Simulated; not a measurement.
BiTe

Input file:

```
crystal:
  lattice:
    - [0.0, -3.2511941617, -3.2511941617]
    - [0.0, 3.2511941617, -3.2511941617]
    - [6.5023883234, 0.0, 0.0]
  atoms:
    - { symbol: Bi, position: [0.4990646895, 0.4965460899, 0.4994050288] }
    - { symbol: Bi, position: [0.0044287976, 0.9982150457, -0.0031129022] }
    - { symbol: Te, position: [0.4989497621, 0.5022677495, 0.0018475976] }
    - { symbol: Te, position: [-0.0024432492, 0.0029711149, 0.5018602758] }
basis:
  ecutwfc: 420
kpoints:
  mp_grid: { grid: [8, 8, 6] }
hamiltonian:
  xc: pbe
scf:
  occupations: { method: gaussian, width: 0.15 }
output:
  forces: true
  stress: true
  eigenvalues: true
  write_density: true
  write_potential: true
  elf: true
  volumetric_format: npy
```

Run with:

```sh
dft run input.yaml --threads 2 --pin off --max-ram 5120MiB --backend cpu --events-out ev --progress --plain --runs-dir out
```

Below, planes, directions and counts refer to the conventional cell (a = 4.60 Å, b = 4.60 Å, c = 6.50 Å, α = 90.00°, β = 90.00°, γ = 90.00°).

Space group P1; changed on purpose from its base cell (all atoms moved at random, sigma 0.02 A a component).

Method: DFT PBE, scalar-relativistic, plane waves, PAW.

The density is the valence pseudo-density of a PAW calculation; it isn't the true density close to the nuclei.

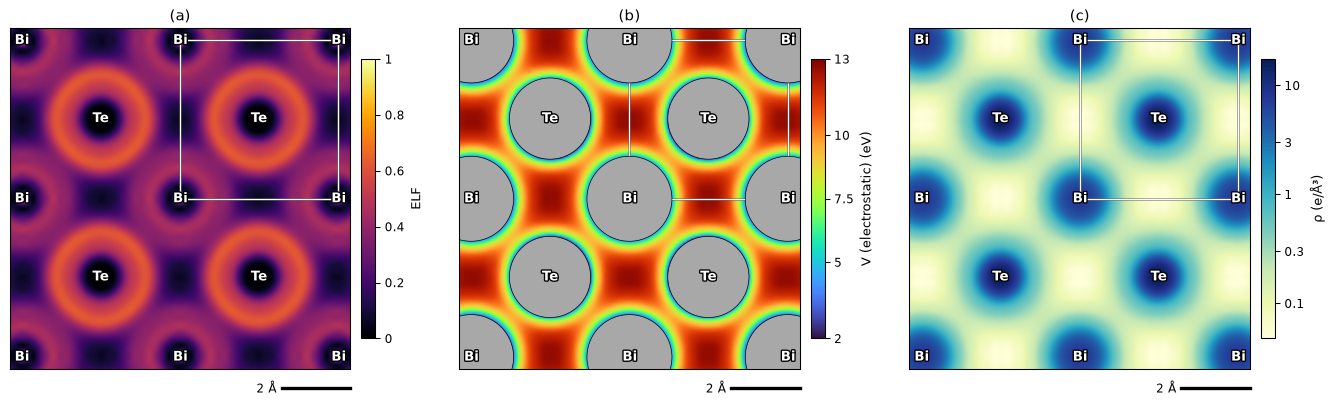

Figure 1. (a) electron localisation function; (b) electrostatic potential (local pseudopotential plus Hartree) felt by an electron; (c) valence pseudo-density on the (001) plane of the conventional cell. Grey discs cover the atomic cores in the potential map.

> Describe what can be read from this map.

- Atoms in the plane: Bi and Te.
- Bi–Te (3.23 Å): the density is about 0.22 e/Å³ at the midpoint; the ELF peaks at about 0.65 in the valence shell of Te, 1.2 Å from its nucleus, and drops to about 0.40 between the two atoms.
- Bi–Te (3.27 Å): the density is about 0.2 e/Å³ at the midpoint; the ELF peaks at about 0.65 in the valence shell of Te, 1.3 Å from its nucleus, and drops to about 0.35 between the two atoms.
- Between the atoms the lowest density in this plane is 0.05 e/Å³.
- The features right at Bi lie inside the PAW spheres, where the map follows smoothed inner orbitals and isn't to be read closely.
- Outside the cores the potential energy rises away from the atoms and is highest about 2.2 Å from the nearest atoms; its zero is arbitrary.

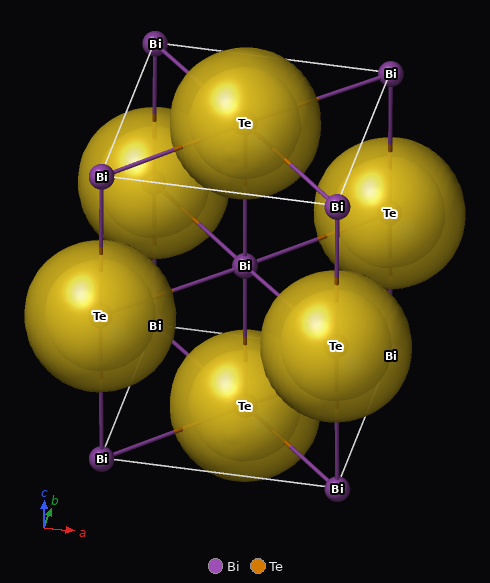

Figure 2. Isosurface of the electron localisation function at 0.55 (yellow), seen at an oblique angle. Only the valence region is drawn (cores and ρ < 0.01 e/Å³ removed). Sticks mark near contacts.

> Describe the localisation domains.

At this value the surface marks out two regions wrapped around Te (the valence shell of each), counted in one cell of 4 atoms. Regions shared between cells count once. Along the contacts the grid gives the following. Bi–Te (3.22 Å): the ELF peaks at about 0.60 in the valence shell of Te, 1.2 Å from its nucleus, and drops to about 0.35 between the two atoms.

> Metal or insulator at this level of theory?

It has no gap at the Fermi level at this level of theory.

Run time: the PBE single point behind this (4 atoms in its input) took 49 s on 2 threads of Arm Neoverse V2, with a peak memory of 0.89 GiB. The host was shared, and the program was a development build.
